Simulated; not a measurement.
**Mending a single-point calculation on Al**

System: Al (R-3m, 2 atoms in the cell).
Method of run A: DFT, PBEsol, plane waves, PAW.

The structure derives from an entry of the Crystallography Open Database. Text and figures count atoms from 1; the logs count them from 0 in places.

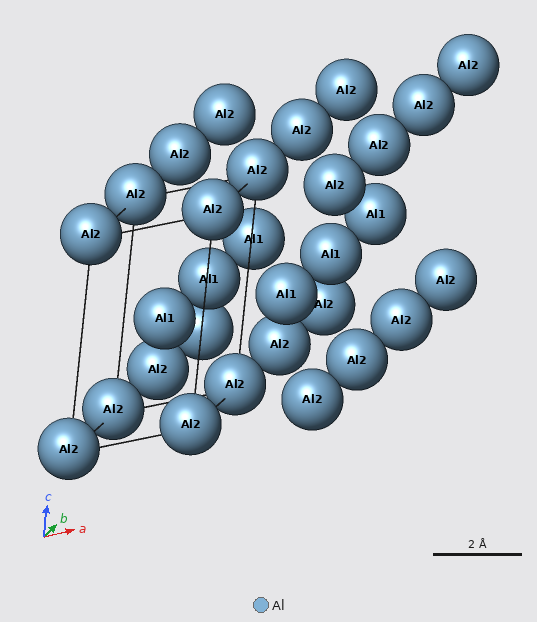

The structure as given in the input (spheres-only view of the cell of the calculation, repeated 2 × 3 × 1, seen slightly off an axis; atoms are numbered from 1 in the order of the input). An atom can appear more than once, as a periodic image.

**Input, run A**
```yaml
crystal:
  lattice:
    - [0.0, -2.02398, -2.02398]
    - [-2.02398, 0.0, -2.02398]
    - [2.02398, 2.02398, -4.04796]
  atoms:
    - { symbol: Xx, position: [0.5080149694, 0.5080149694, 0.4759316169] }
    - { symbol: Al, position: [-0.0080149694, -0.0080149694, 0.0240683831] }
basis:
  ecutwfc: 420
kpoints:
  mp_grid: { grid: [18, 18, 20] }
hamiltonian:
  xc: pbesol
scf:
  occupations: { method: gaussian, width: 0.15 }
  max_iter: 75
output:
  forces: true
  eigenvalues: true
  stress: true
```

Launched with:
```bash
dft run input.yaml --threads 2 --pin off --max-ram 5120MiB --backend cpu --events-out ev --progress --plain --runs-dir out
```

Hardware: 2 threads of Arm Neoverse V1, 24 GiB of memory available, shared host.

**Output (run A)**
```
Error: YAML parse error: error: line 7 column 17: `Xx` is not an element symbol (H … Og, case-exact)
 --> <input>:7:17
  |
5 |     - [2.02398, 2.02398, -4.04796]
6 |   atoms:
7 |     - { symbol: Xx, position: [0.5080149694, 0.5080149694, 0.4759316169] }
  |                 ^ `Xx` is not an element symbol (H … Og, case-exact)
8 |     - { symbol: Al, position: [-0.0080149694, -0.0080149694, 0.0240683831] }
9 | basis:
  |
```

Diagnose this run and give a change of the input that cures it.

The input was spoiled on purpose: an unknown element (`crystal.atoms[0].symbol`). The program refused the input: “YAML parse error: error: line 7 column 17: `Xx` is not an element symbol (H … Og, case-exact) --> <input>:7:17 | 5 | - [2.02398, 2.02398, -4.04796] 6 | atoms: 7 | - { symbol: Xx, position: [0.5080149694, 0.5080149694, 0.4759316169] } | ^ `Xx` is not an element symbol (H … Og, case-exact) 8 | - { symbol: Al, position: …”

A run of the same system that converges differs from this input as follows (lines with − go, lines with + come):
```diff
-    - { symbol: Xx, position: [0.5080149694, 0.5080149694, 0.4759316169] }
+    - { symbol: Al, position: [0.5080149694, 0.5080149694, 0.4759316169] }
-  max_iter: 75
```

**Output, shortened to warnings, some set-up lines, iterations and results (run B)**
```
Basis set: ecut = 420 eV, 663 PW (Γ), exchange–correlation on 40×40×72 points (8 copies of the dense FFT grid, shifted against one another)
Symmetry: 4 space group operations
k-points: 1721 of 6480
Initial density: superposition of atomic densities (neutral atoms: chi_scale 0, normalization atom), corrected by the library's trained network
[...]
SCF iter   1: F=—  HF=-1048.969763 eV  |F-HF|=—  |Δ(HF+E_count)|=         —  Δρ=7.07e-4  dr2=7.99e-5  ethr=1.77e-3  ⟨swp⟩=5.1  Hψ=95864  notcnv=0
SCF iter   2: F=—  HF=-1048.969831 eV  |F-HF|=—  |Δ(HF+E_count)|=   6.81e-5  Δρ=4.02e-4  dr2=2.71e-5  ethr=1.33e-6  ⟨swp⟩=1.8  Hψ=27878  notcnv=0
SCF iter   3: F=—  HF=-1048.969841 eV  |F-HF|=—  |Δ(HF+E_count)|=   1.02e-5  Δρ=5.25e-5  dr2=3.43e-6  ethr=4.51e-7  ⟨swp⟩=1.0  Hψ=11789  notcnv=0
SCF iter   4: F=—  HF=-1048.969840 eV  |F-HF|=—  |Δ(HF+E_count)|=   9.83e-7  Δρ=1.92e-5  dr2=1.02e-7  ethr=5.72e-8  ⟨swp⟩=1.9  Hψ=14621  notcnv=0
SCF iter   5: F=-1048.969840 eV  HF=-1048.969840 eV  |F-HF|=2.69e-8  |Δ(HF+E_count)|=   3.47e-8  Δρ=6.93e-6  dr2=3.43e-8  ethr=1.70e-9  ⟨swp⟩=2.4  Hψ=16943  notcnv=0
SCF iter   6: F=-1048.969840 eV  HF=-1048.969840 eV  |F-HF|=1.51e-9  |Δ(HF+E_count)|=   1.25e-8  Δρ=1.71e-6  dr2=1.99e-9  ethr=5.72e-10  ⟨swp⟩=2.5  Hψ=40209  notcnv=0
SCF 1 converged in 6 iterations: F = -1048.969840 eV  dr2 = 1.99e-9
SCF converged after 6 iterations
Free energy (F): -1048.969840 eV
Harris-Foulkes:  -1048.969840 eV  (|F-HF|=1.51e-9)
Internal energy: -1048.959867 eV  (E = F + TS)
E sigma→0 (E₀):  -1048.964854 eV
Entropy (-TS):   -0.009974 eV (-4.987 meV/atom)
Fermi energy:    7.800002 eV
--- Per-component energies (eV) ---
  E_band       = 20.292916
  E_kinetic    = 45.918853
  E_local      = 17.246622  (includes V_loc(G=0)·N_el)
  E_nonlocal   = 20.879676
  E_hartree    = 0.951869
  E_xc         = -78.853638
  E_vxc        = -58.369007  (∫ρ·V_xc dr)
  E_paw        = -909.482234  (= ΣΔE_a)
  E_vpaw       = -7.286913  (= ΣTr[D̂ρ^β])
  E_aug_tail   = -0.000005  (compensation charges beyond the density's cutoff)
  E_ewald      = -145.659288
  E_core_change = 0.038278  (= ΣΔE_core)
  E_smearing   = -0.009974  (= −TS)
  E_closure    = 0.000000  (closes the sum)
  Σ components = -1048.969840   (vs F -1048.969840, Δ=0.00e0)
--- Forces (eV/Å), atoms counted from 1 ---
  atom   1  Al     0.65568722     0.65568722    -0.65584019
  atom   2  Al    -0.65568722    -0.65568722     0.65584019
  max |Σ_I F_I| component: 0.00e0 eV/Å
--- Stress (GPa, compression-positive) ---
        0.087025       0.402913      -0.376851
        0.402913       0.087025      -0.376851
       -0.376851      -0.376851       0.005635
  P = ⅓ Tr σ = 0.0599 GPa (0.599 kbar)
```

**The two runs side by side**

| quantity | run A | run B |
| --- | --- | --- |
| outcome | refused | converged |
| free energy per atom (eV) | – | −524.4849 |
| gap on the mesh (eV) | – | 0.00 |
| pressure (GPa) | – | 0.06 |
| volume per atom (Å³) | – | 16.58 |
| largest force (eV/Å) | – | 1.136 |
| SCF iterations | – | 6 |
| irreducible k-points | – | 1721 |
| plane waves at Γ | – | 663 |
